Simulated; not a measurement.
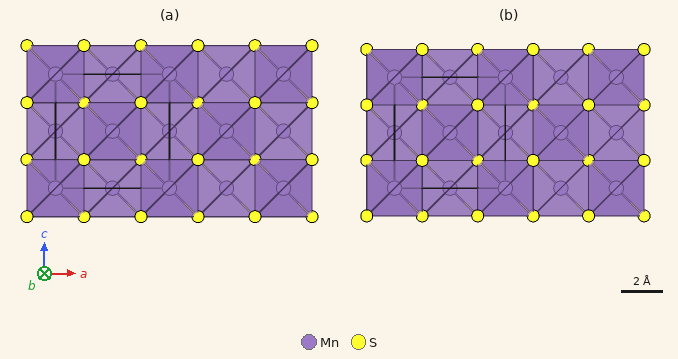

The structure of crystalline MnS (a generated structure, set up in F-43m) before (left) and after (right) a relaxation, at one scale.

Style: polyhedral. Shown: the conventional cell (4 times the calculation's cell), repeated 2 × 1 × 1 with one cell outlined, along the b axis. Lengths and directions refer to the drawn axes.

Case: Zn → Mn on all its sites, cell and atoms relaxed.

Computed with an electronic-structure code, DFT PBEsol, scalar-relativistic, plane waves, PAW.

The input:
```yaml
crystal:
  lattice:
    - [0.0, 2.8087430198, 2.8087430198]
    - [2.8087430198, 0.0, 2.8087430198]
    - [2.8087430198, 2.8087430198, 0.0]
  atoms:
    - { symbol: Mn, position: [0.0, 0.0, 0.0], spin: 4.56 }
    - { symbol: S, position: [0.25, 0.25, 0.25], spin: 0.13 }
basis:
  ecutwfc: 420
kpoints:
  mp_grid: { grid: [14, 14, 14] }
hamiltonian:
  xc: pbesol
scf:
  occupations: { method: gaussian, width: 0.1 }
output:
  forces: true
  stress: true
  eigenvalues: true
  populations: true
magnetization:
  spin_polarized: true
relax:
  adjacent_minimum: "off"
  f_tol: 0.01
  max_steps: 60
  cell: { stress_tol: 0.1 }
```

Run as
```bash
dft run input.yaml --threads 1 --pin off --max-ram 2560MiB --backend cpu --events-out ev --progress --plain --runs-dir out
```

Describe what moved and what it gained.

Answer. The energy falls by 13.7 meV per atom in 3 accepted moves (4 points after the start). All forces vanish by symmetry, so only the cell relaxes. The pressure goes from −2.53 to −0.04 GPa. The SCF was repeated once at an unchanged geometry on a basis and grid sized afresh for the cell, which shifted the energy by 0.3 meV per atom at most. The atoms keep their places relative to the cell (all moves are under 0.005 Å). Cell: a = b = c 5.617 → 5.465 Å (−2.7 %). Volume −7.9 %. Some distances before and after: Mn1–S2 2.432 → 2.366 Å. The space group stays F-43m (No. 216). Cost: 2.2 min on 1 thread of Intel(R) Xeon(R) Platinum 8259CL CPU @ 2.50GHz (Skylake/Cascade Lake), with other jobs on the host, peak memory 0.54 GiB.
